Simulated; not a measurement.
**KCl: density, localisation and related maps**

```xyz
2
Lattice="3.9145 0.0000 0.0000 0.0000 3.9145 0.0000 0.0000 0.0000 3.9145" Properties=species:S:1:pos:R:3 pbc="T T T"
K     0.0000    0.0000    0.0000
Cl    1.9572    1.9572    1.9572
```

Space group Pm-3m; a cell that goes back to a database of computed crystals (as listed there, or changed since), not necessarily the ambient phase.

All numbers below come from Kohn-Sham DFT of a periodic cell, r2SCAN, built-in PAW.

Core electrons are frozen (PAW), and the valence fields are smoothed inside the atomic spheres.

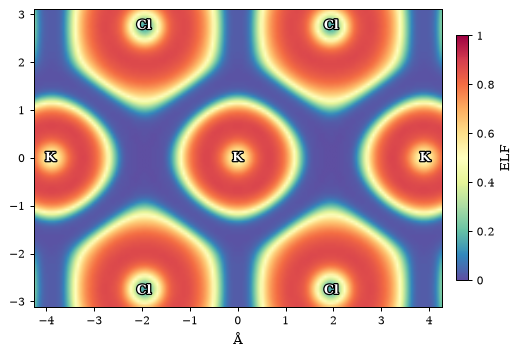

Figure 1. Electron localisation function on the (011̄) plane of the conventional cell.

Q: Read the bonding off the picture.

A: Atoms in the plane: K and Cl.
K–Cl (3.39 Å): the ELF is about 0.05 at the midpoint; an ionic contact with no shared pair.
The features right at K lie inside the PAW spheres, where the map follows smoothed inner orbitals and isn't to be read closely.

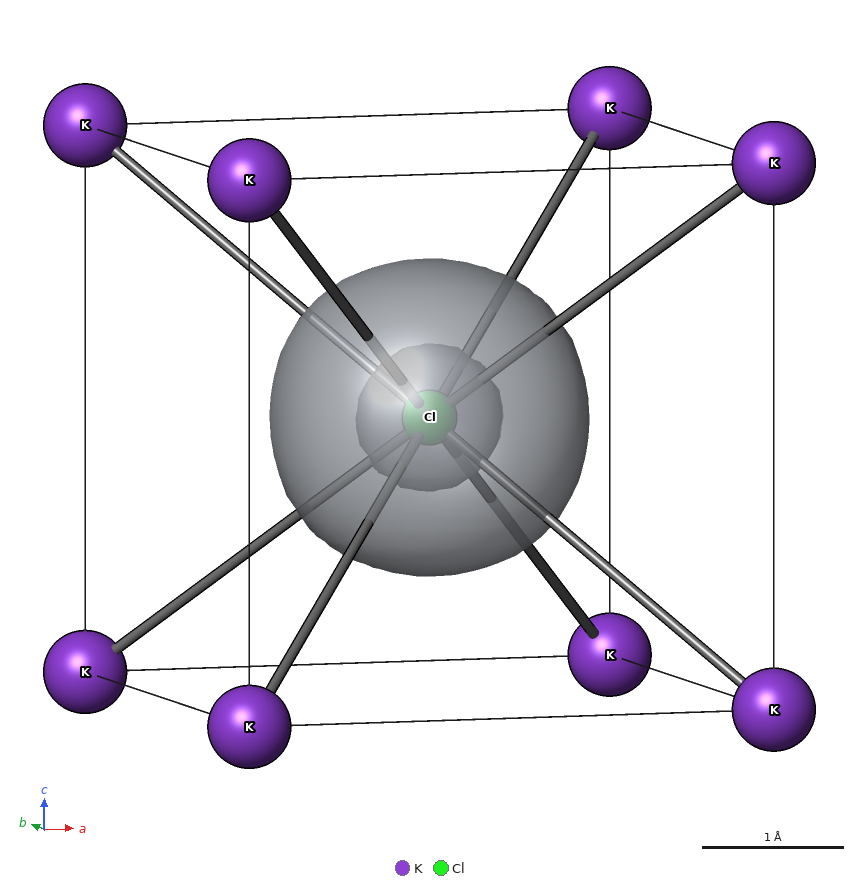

Figure 2. Isosurface of the ELF at 0.8 (grey), seen slightly off an axis. Core shells and regions of very low density are left out. Sticks mark near contacts.

Q: Identify the bonds, lone pairs and shells in this picture.

A: The ELF exceeds this value in one region wrapped around Cl (its valence shell), counted in one cell of 2 atoms. Regions shared between cells count once.

Q: Metal or insulator at this level of theory?

A: It is gapped, with a Kohn–Sham gap of 5.3 eV at the computed k-points, an upper bound to the gap of this method.

Cost: the r2SCAN single point behind this (2 atoms in its input) took 1.5 s (wall time) on 2 threads of Arm Neoverse V2, with a peak memory of 0.4 GiB. The command was `dft run input.yaml --threads 2 --pin off --max-ram 5632MiB --backend cpu --events-out ev --progress --plain --runs-dir out`. The host was shared, and the program was a development build.
